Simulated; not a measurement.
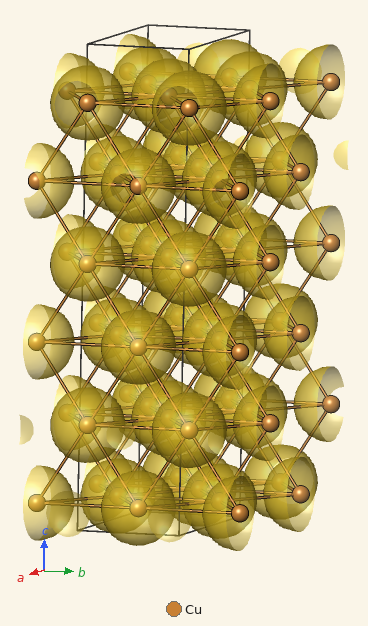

The picture shows: Cu. Isosurface of the valence charge density (pseudo) at 0.5 e/Å³ (yellow), seen slightly off an axis. Sticks mark near contacts.

Space group C2/m; a cell that goes back to a database of computed crystals (as listed there, or changed since), not necessarily the ambient phase; computed without spin polarisation.

Method: DFT PBEsol, scalar-relativistic, plane waves, PAW.

The density is the valence pseudo-density of a PAW calculation; it isn't the true density close to the nuclei.

```xyz
12
Lattice="-2.8856 -2.8856 0.0000 0.0000 0.0000 -2.7522 9.1378 -8.1757 0.0000" Properties=species:S:1:pos:R:3 pbc="T T T"
Cu    7.4545   -8.4163    0.0000
Cu    6.0117   -9.8591   -1.3761
Cu    0.2405   -1.2022   -1.3761
Cu   -1.2023   -2.6450    0.0000
Cu    4.5689   -5.5306    0.0000
Cu    3.1261   -6.9734   -1.3761
Cu    6.0117   -6.9735   -1.3761
Cu    4.5689   -8.4163    0.0000
Cu    1.6833   -2.6451    0.0000
Cu    0.2405   -4.0879   -1.3761
Cu    3.1261   -4.0879   -1.3761
Cu    1.6833   -5.5307    0.0000
```

Q: How is the density connected at this value?

A: At this value the density breaks into separate islands; it holds about 90 % of the electrons treated as valence (semicore included). It bridges none of the near contacts. It is pinched off along the sampled Cu–Cu (2.45 Å), Cu–Cu (2.55 Å) and Cu–Cu (2.75 Å) contacts. On the grid the lowest density along these lines, outside the cores, is 0.32 e/Å³ (Cu–Cu, 2.45 Å), 0.27 e/Å³ (Cu–Cu, 2.55 Å) and 0.24 e/Å³ (Cu–Cu, 2.75 Å).

Timing: the PBEsol single point behind this (6 atoms in its input) took 20 s (wall time) on 2 threads of AMD EPYC 9R45 (Zen 5), with a peak memory of 1.5 GiB. Launch command: `dft run input.yaml --threads 2 --pin off --max-ram 5120MiB --backend cpu --events-out ev --progress --plain --runs-dir out`. The host was shared, so the time is rough. The program was a development build.
